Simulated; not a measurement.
**Hf16O31: geometry relaxation (part 1 of 3)**

System: Hf16O31 (defect cell, 47 atoms in the cell).
Method: DFT PBE, scalar-relativistic, plane waves, PAW, spin-polarised.

The structure derives from a Materials Project entry. Figures and captions count atoms from 1; the log counts them from 0 in places.

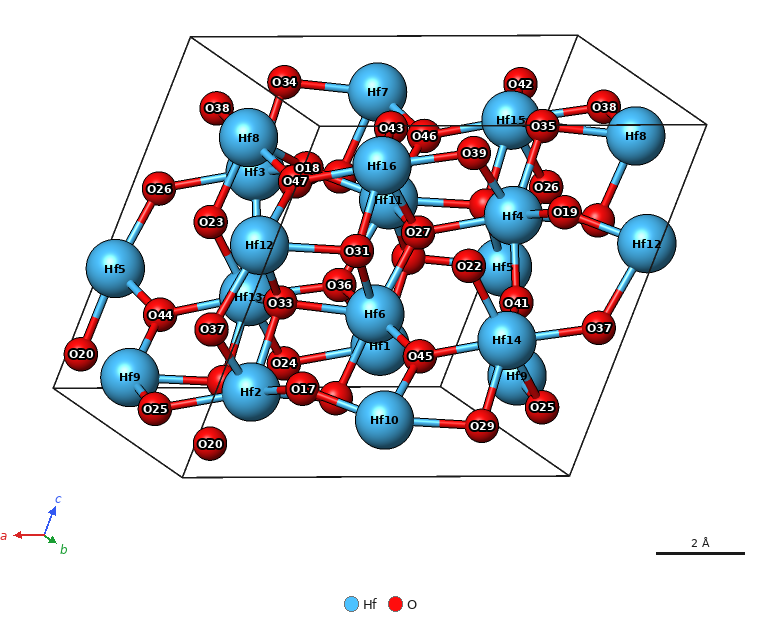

Figure 1. The input geometry (ball-and-stick view of the cell of the calculation, seen at an oblique angle; atoms are numbered from 1 in the order of the input). An atom can appear more than once, as a periodic image. Near neighbours in the periodic cell (some may lie outside the picture): Hf has 6 O at 2.02 to 2.28 Å; Hf has 7 O at 1.96 to 2.26 Å; O has 3 Hf at 1.96 to 2.21 Å; O has 4 Hf at 2.08 to 2.28 Å.

Results in brief

```csv
quantity,value
outcome,converged
electrons treated,602
free energy,−269213.8700 eV
Fermi energy,18.561 eV
net moment of the cell,0.00 μB
integrated absolute moment,0.00 μB
final volume,525.86 Å³
largest force (length of the vector) at the end,0.028 eV/Å
hardware,"4 threads of Arm Neoverse N1, 98 GiB of memory available, shared host"
wall time,13 min (CPU time 50 min)
peak memory,4.8 GiB
```

Remarks

Warnings of the run: starting moments were lost or changed. Spin–orbit coupling is left out, which matters for Hf.

The input
```yaml
crystal:
  lattice:
    - [-5.219463, 5.004764, 5.032685]
    - [5.219463, -5.004764, 5.032685]
    - [5.219463, 5.004764, -5.032685]
  atoms:
    - { symbol: Hf, position: [0.2545306145, 0.136227047, 0.1508937468], spin: 0.5 }
    - { symbol: Hf, position: [0.75446, 0.637223, 0.150243] }
    - { symbol: Hf, position: [0.75446, 0.137223, 0.650243] }
    - { symbol: Hf, position: [0.25446, 0.637223, 0.650243] }
    - { symbol: Hf, position: [0.00446, 0.104217, 0.367237] }
    - { symbol: Hf, position: [0.497152535, 0.5991979086, 0.3610535581], spin: 0.5 }
    - { symbol: Hf, position: [0.50446, 0.104217, 0.867237] }
    - { symbol: Hf, position: [0.00446, 0.604217, 0.867237] }
    - { symbol: Hf, position: [0.9777741868, 0.3893656948, 0.1295569048], spin: 0.5 }
    - { symbol: Hf, position: [0.486981, 0.887223, 0.132763] }
    - { symbol: Hf, position: [0.486981, 0.387223, 0.632763] }
    - { symbol: Hf, position: [0.986981, 0.887223, 0.632763] }
    - { symbol: Hf, position: [0.736981, 0.354217, 0.349757] }
    - { symbol: Hf, position: [0.236981, 0.854217, 0.349757] }
    - { symbol: Hf, position: [0.236981, 0.354217, 0.849757] }
    - { symbol: Hf, position: [0.736981, 0.854217, 0.849757] }
    - { symbol: O, position: [0.725311, 0.87357, 0.219614] }
    - { symbol: O, position: [0.725311, 0.37357, 0.719614] }
    - { symbol: O, position: [0.225311, 0.87357, 0.719614] }
    - { symbol: O, position: [0.9640167243, 0.0029839494, 0.0972890305] }
    - { symbol: O, position: [0.4725460462, 0.5032487579, 0.0973196139] }
    - { symbol: O, position: [0.475311, 0.005697, 0.601741] }
    - { symbol: O, position: [0.975311, 0.505697, 0.601741] }
    - { symbol: O, position: [0.476205, 0.11312, 0.097033] }
    - { symbol: O, position: [0.976205, 0.61312, 0.097033] }
    - { symbol: O, position: [0.976205, 0.11312, 0.597033] }
    - { symbol: O, position: [0.476926774, 0.6208439539, 0.5988124139] }
    - { symbol: O, position: [0.726205, 0.379172, 0.113084] }
    - { symbol: O, position: [0.226205, 0.879172, 0.113084] }
    - { symbol: O, position: [0.226205, 0.379172, 0.613084] }
    - { symbol: O, position: [0.726205, 0.879172, 0.613084] }
    - { symbol: O, position: [0.2651905223, 0.1234998264, 0.3999324539] }
    - { symbol: O, position: [0.766088, 0.629172, 0.402967] }
    - { symbol: O, position: [0.766088, 0.129172, 0.902967] }
    - { symbol: O, position: [0.266088, 0.629172, 0.902967] }
    - { symbol: O, position: [0.5182949457, 0.3627735781, 0.3839791717], spin: 0.5 }
    - { symbol: O, position: [0.016088, 0.86312, 0.386916] }
    - { symbol: O, position: [0.0151469697, 0.3651002629, 0.8895603479] }
    - { symbol: O, position: [0.516088, 0.86312, 0.886916] }
    - { symbol: O, position: [0.653956, 0.12357, 0.398259] }
    - { symbol: O, position: [0.1517155082, 0.6208414728, 0.3976332786] }
    - { symbol: O, position: [0.1501605211, 0.1217149026, 0.8924545454] }
    - { symbol: O, position: [0.653956, 0.62357, 0.898259] }
    - { symbol: O, position: [0.9048189859, 0.2524757757, 0.2731954755] }
    - { symbol: O, position: [0.4049812925, 0.7572880371, 0.2807671936] }
    - { symbol: O, position: [0.403956, 0.255697, 0.780386] }
    - { symbol: O, position: [0.903956, 0.755697, 0.780386] }
magnetization:
  spin_polarized: true
basis:
  ecutwfc: 420
  fft_grid_basis: typed
kpoints:
  mp_grid: { grid: [2, 2, 2] }
hamiltonian:
  xc: pbe
  pseudopotentials: { kind: paw }
scf:
  occupations: { method: gaussian, width: 0.05 }
output:
  forces: true
  stress: false
  eigenvalues: false
  bader: false
  write_density: false
  volumetric_format: npy
  populations: true
relax:
  adjacent_minimum: "off"
  max_steps: 30
  f_tol: 0.05
```

Command:
```bash
dft run input.yaml --threads 4 --pin off --max-ram 10240MiB --backend cpu --events-out ev --progress --plain --runs-dir out
```

Output
```
settings of this run that can trade accuracy for cost: output.eigenvalues: false. Do not mix this run's numbers with those of runs without the same settings; the input reference describes each key
Engine: dft, aarch64-unknown-linux-gnu
Pseudopotentials: kind: paw
Pseudopotential: Hf, paw, valence charge 26, recommended cutoff 420 eV (normal), Hf.paw
Pseudopotential: O, paw, valence charge 6, recommended cutoff 420 eV (normal), O.paw
Functional definition: PBE
  parameter kappa = 0.804
  parameter beta = 0.06672455060314922
  exchange = pbe_x(kappa = kappa, mu = beta*pi^2/3)
  correlation = pbe_c(beta = beta)
Crystal: 47 atoms, lattice volume = 525.859 Å³
Basis set: ecut = 420 eV, 10293 PW (Γ), exchange–correlation on 120×120×120 points (8 copies of the dense FFT grid, shifted against one another)
Bands: 363, of which v1, the nominal top of the filled ones, is band 301 counted from 1 (300 counted from 0)
Symmetry: 1 space group operations
Space group: P1 (ITA 1), of the structure as read, at distance tolerance 8.1e-5 Å
Magnetic group: BNS 1.1 (UNI 1), of the structure as read, at distance tolerance 8.1e-5 Å
k-points: 8
Non-local potential: Hf, projectors of the file, l = 0: 3, l = 1: 2, l = 2: 2, l = 3: 3
Non-local potential: O, projectors of the file, l = 0: 2, l = 1: 2, l = 2: 1
PAW form: soft (Blöchl's): semilocal exchange-correlation on the pseudo side does not see the compensation charge
PAW one-centre angular grid: Hf, 590 points (default); XC on 64 Gauss nodes
PAW one-centre angular grid: O, 110 points (default); XC on 64 Gauss nodes
Initial density: superposition of atomic densities (chi_scale 0.1, normalization cell, long waves kept (reshape's long-wave potential 0.22 eV rms))
Starting moments: Σ|m| = 2 μB on 4 of 47 sites
Initial wavefunctions: pseudopotential atomic-orbital guess
Functional: x = pbe(κ = 0.804, μ = 0.2195149727645171), c = pbe(β = 0.06672455060314922)
SCF iter   1: F=—  HF=-269220.599176 eV  |F-HF|=—  |Δ(HF+E_count)|=         —  Δρ=4.30e-2 (↑4.30e-2 ↓4.24e-2)  dr2=3.37e1  dr2_m=2.19e-1  M=0.000 μB ∫|m|=0.594 μB  β_m=0.30  ethr=3.10e-3  ⟨swp⟩=5.0  Hψ=16929  notcnv=0  defer=184
Mixer restart at iter 1: flushing history
preconditioner: auto → Resta (q_TF=auto, 2.790 Å⁻¹)  ε∞=5.2  [insulator: Δε(μ)=1.372 eV  Ē_g=18.941 eV  σ=0.050 eV  W_gap=1.00  n_scr=192 (ndim 8)  ℏωp=38.7 eV  f_vac=0.001  D(μ)=0.00/eV (n_scr^D=0)  ε∞_Penn≈5.2]
spin=Collinear: Resta preconditioning applied to the charge; magnetization (m = ρ↑ − ρ↓) channel mixes plain (no charge-response kernel on spin).
SCF iter   2: F=—  HF=-269215.338112 eV  |F-HF|=—  |Δ(HF+E_count)|=    5.26e0  Δρ=2.84e-2 (↑2.78e-2 ↓2.84e-2)  dr2=1.50e1  dr2_m=1.24e-1  M=0.000 μB ∫|m|=0.435 μB  β_m=0.53  ethr=3.10e-3  ⟨swp⟩=3.0  Hψ=11355  notcnv=0  defer=885
SCF iter   3: F=—  HF=-269213.354680 eV  |F-HF|=—  |Δ(HF+E_count)|=    1.98e0  Δρ=1.10e-2 (↑1.03e-2 ↓1.10e-2)  dr2=2.41e0  dr2_m=1.34e-2  M=0.000 μB ∫|m|=0.164 μB  β_m=0.55  ethr=2.48e-3  ⟨swp⟩=2.1  Hψ=7399  notcnv=0  defer=885
SCF iter   4: F=—  HF=-269213.326241 eV  |F-HF|=—  |Δ(HF+E_count)|=   2.84e-2  Δρ=3.91e-3 (↑3.91e-3 ↓3.84e-3)  dr2=2.63e-1  dr2_m=5.59e-4  M=0.000 μB ∫|m|=0.043 μB  β_m=0.71  ethr=4.01e-4  ⟨swp⟩=2.9  Hψ=11687  notcnv=0  defer=878
SCF iter   5: F=—  HF=-269213.433317 eV  |F-HF|=—  |Δ(HF+E_count)|=         —  Δρ=1.35e-3 (↑1.35e-3 ↓1.33e-3)  dr2=4.92e-2  dr2_m=5.81e-5  M=0.000 μB ∫|m|=0.015 μB  β_m=0.71  ethr=4.36e-5  ⟨swp⟩=2.0  Hψ=9303  notcnv=0  defer=878
Mixer restart at iter 5: flushing history
SCF iter   6: F=—  HF=-269213.435362 eV  |F-HF|=—  |Δ(HF+E_count)|=   2.04e-3  Δρ=9.75e-4 (↑9.75e-4 ↓9.66e-4)  dr2=1.68e-2  dr2_m=1.37e-5  M=0.000 μB ∫|m|=0.008 μB  β_m=0.68  ethr=8.17e-6  ⟨swp⟩=2.0  Hψ=10624  notcnv=0  defer=878
SCF iter   7: F=—  HF=-269213.436628 eV  |F-HF|=—  |Δ(HF+E_count)|=   1.27e-3  Δρ=4.74e-4 (↑4.72e-4 ↓4.74e-4)  dr2=6.02e-3  dr2_m=4.66e-6  M=0.000 μB ∫|m|=0.005 μB  β_m=0.72  ethr=2.78e-6  ⟨swp⟩=2.0  Hψ=10624  notcnv=0  defer=878
SCF iter   8: F=—  HF=-269213.438902 eV  |F-HF|=—  |Δ(HF+E_count)|=   2.27e-3  Δρ=2.69e-4 (↑2.69e-4 ↓2.66e-4)  dr2=1.73e-3  dr2_m=3.19e-7  M=0.000 μB ∫|m|=0.001 μB  β_m=0.68  ethr=1.00e-6  ⟨swp⟩=2.0  Hψ=9557  notcnv=0  defer=878
SCF iter   9: F=—  HF=-269213.439264 eV  |F-HF|=—  |Δ(HF+E_count)|=   3.62e-4  Δρ=7.53e-5 (↑7.53e-5 ↓7.50e-5)  dr2=1.57e-4  dr2_m=1.71e-8  M=0.000 μB ∫|m|=0.000 μB  β_m=0.81  ethr=2.88e-7  ⟨swp⟩=2.0  Hψ=9600  notcnv=0  defer=878
SCF iter  10: F=—  HF=-269213.439333 eV  |F-HF|=—  |Δ(HF+E_count)|=   6.96e-5  Δρ=3.32e-5 (↑3.20e-5 ↓3.32e-5)  dr2=1.87e-5  dr2_m=6.58e-9  M=0.000 μB ∫|m|=0.000 μB  β_m=0.74  ethr=2.60e-8  ⟨swp⟩=2.0  Hψ=9600  notcnv=0  defer=878
SCF iter  11: F=-269213.439336 eV  HF=-269213.439336 eV  |F-HF|=1.07e-7  |Δ(HF+E_count)|=   2.82e-6  Δρ=1.19e-5 (↑1.19e-5 ↓1.15e-5)  dr2=2.42e-6  dr2_m=4.03e-9  M=0.000 μB ∫|m|=0.000 μB  ethr=3.10e-9  ⟨swp⟩=1.5  Hψ=16945  notcnv=0
WARN: the starting moments were not kept: the SCF closed with an absolute magnetisation of 1.4e-4 μB, where they sum to 2 μB in size (4 sites). That is at most 0.1 of that sum. Measured as dr2_m measures the in/out step, that magnetisation stands 8.4e-10 eV from none, at or under the dr2_threshold of 6.3e-5 eV: it is no larger than a step whose dr2_m would equal this threshold. The system may hold no moment; this SCF shows only that its start led to no more than that. To try another start: raise the starting moments (crystal.atoms[].spin, magnetization.per_species, magnetization.initial_magnetization, or on a non-collinear deck that types none of these the spinor_matrix: blocks that start its atoms; where the total moment is fixed, keep their sum and leave initial_magnetization as it is; typed ones take the place of any that the run laid by itself, positive ones on a crystal's lanthanoids without a Hubbard term where scf.initial_density.shell_occupations: [] is typed) or, if the notice of its spin-set hold's release reads "site moments contracting" or "site moments show no strong build", lengthen the hold (scf.mixing.spin_hold: { on: { confirm: 4 } }). Each may lead to a state that holds a moment. A second SCF, from the converged charge density, with the starting moments and any scf.initial_density.shell_occupations laid on it anew, would have followed, and was not run: the deck does not ask for one (magnetization.retry_lost_moments is false, the default). To let it run, set magnetization.retry_lost_moments: true and run the deck again, where that key's refused combinations let it; where memory then withholds it, that run's warning says so.
SCF 1 converged in 11 iterations: F = -269213.439336 eV  dr2 = 2.42e-6
  greatest PAW one-centre occupation: 0.999 electrons in one spin orbital (limit 2), on the Hf atom at site 3 (counted from 0), in its partial waves of l = 0
relax step   1: F+E_penalty+E_count = -269213.43933584 eV  Δ(F+E_penalty+E_count) = +0.000e0 eV  max|allowed force component| = 1.404e0 eV/Å  Δτ_max = 0.0000 Å  (11 SCF iters, dr2 threshold 6.25e-5 eV, accepted)
Initial density: handed on by an earlier stage of this run
Starting moments: Σ|m| = 2 μB on 4 of 47 sites; this step starts from the density that it was given
Initial wavefunctions: those handed on with the density
iter 1 solved again at ethr=4.59e-5 eV; its pass at ethr=3.10e-3 eV (dr2=2.76e-1 eV) is discarded
SCF iter   1: F=—  HF=-269213.815300 eV  |F-HF|=—  |Δ(HF+E_count)|=         —  Δρ=5.40e-3 (↑4.91e-3 ↓5.40e-3)  dr2=2.72e-1  dr2_m=1.87e-2  M=0.000 μB ∫|m|=0.032 μB  β_m=0.30  ethr=4.59e-5  ⟨swp⟩=1.6  Hψ=15975  notcnv=0  defer=882
preconditioner: auto → Resta (q_TF=auto, 2.790 Å⁻¹)  ε∞=5.5  [insulator: Δε(μ)=1.485 eV  Ē_g=18.188 eV  σ=0.050 eV  W_gap=1.00  n_scr=192 (ndim 8)  ℏωp=38.7 eV  f_vac=0.036  D(μ)=0.00/eV (n_scr^D=0)  ε∞_Penn≈5.5]
spin=Collinear: Resta preconditioning applied to the charge; magnetization (m = ρ↑ − ρ↓) channel mixes plain (no charge-response kernel on spin).
SCF iter   2: F=—  HF=-269213.783931 eV  |F-HF|=—  |Δ(HF+E_count)|=   3.14e-2  Δρ=3.71e-3 (↑3.46e-3 ↓3.71e-3)  dr2=1.20e-1  dr2_m=9.95e-3  M=0.000 μB ∫|m|=0.026 μB  β_m=0.59  ethr=4.52e-5  ⟨swp⟩=2.0  Hψ=7836  notcnv=0  defer=882
SCF iter   3: F=—  HF=-269213.772065 eV  |F-HF|=—  |Δ(HF+E_count)|=   1.19e-2  Δρ=7.05e-4 (↑7.05e-4 ↓6.23e-4)  dr2=5.73e-3  dr2_m=2.94e-4  M=0.000 μB ∫|m|=0.005 μB  β_m=0.61  ethr=2.00e-5  ⟨swp⟩=2.0  Hψ=10494  notcnv=0  defer=882
SCF iter   4: F=—  HF=-269213.773065 eV  |F-HF|=—  |Δ(HF+E_count)|=   1.00e-3  Δρ=2.42e-4 (↑2.42e-4 ↓2.13e-4)  dr2=1.40e-3  dr2_m=1.69e-5  M=0.000 μB ∫|m|=0.002 μB  β_m=0.76  ethr=9.51e-7  ⟨swp⟩=2.0  Hψ=9568  notcnv=0  defer=882
SCF iter   5: F=—  HF=-269213.773170 eV  |F-HF|=—  |Δ(HF+E_count)|=   1.05e-4  Δρ=7.18e-5 (↑7.18e-5 ↓7.18e-5)  dr2=1.70e-4  dr2_m=2.72e-8  M=0.000 μB ∫|m|=0.000 μB  β_m=0.73  ethr=2.33e-7  ⟨swp⟩=2.0  Hψ=10059  notcnv=0  defer=882
SCF iter   6: F=-269213.773082 eV  HF=-269213.773152 eV  |F-HF|=6.99e-5  |Δ(HF+E_count)|=   1.82e-5  Δρ=5.17e-5 (↑5.17e-5 ↓5.04e-5)  dr2=5.79e-5  dr2_m=1.06e-7  M=0.000 μB ∫|m|=0.000 μB  ethr=1.66e-8  ⟨swp⟩=3.0  Hψ=20325  notcnv=0
the starting moments were not kept: the SCF closed with an absolute magnetisation of 1.4e-4 μB, where they sum to 2 μB in size (4 sites). That is at most 0.1 of that sum. Measured as dr2_m measures the in/out step, that magnetisation stands 1.8e-9 eV from none, at or under the dr2_threshold of 1.0e-4 eV: it is no larger than a step whose dr2_m would equal this threshold.
SCF 2 converged in 6 iterations: F = -269213.773082 eV  dr2 = 5.79e-5
  greatest PAW one-centre occupation: 0.999 electrons in one spin orbital (limit 2), on the Hf atom at site 10 (counted from 0), in its partial waves of l = 0
relax step   2: F+E_penalty+E_count = -269213.77308179 eV  Δ(F+E_penalty+E_count) = -3.337e-1 eV  max|allowed force component| = 4.881e-1 eV/Å  Δτ_max = 0.1217 Å  (6 SCF iters, dr2 threshold 1.00e-4 eV, accepted)
```
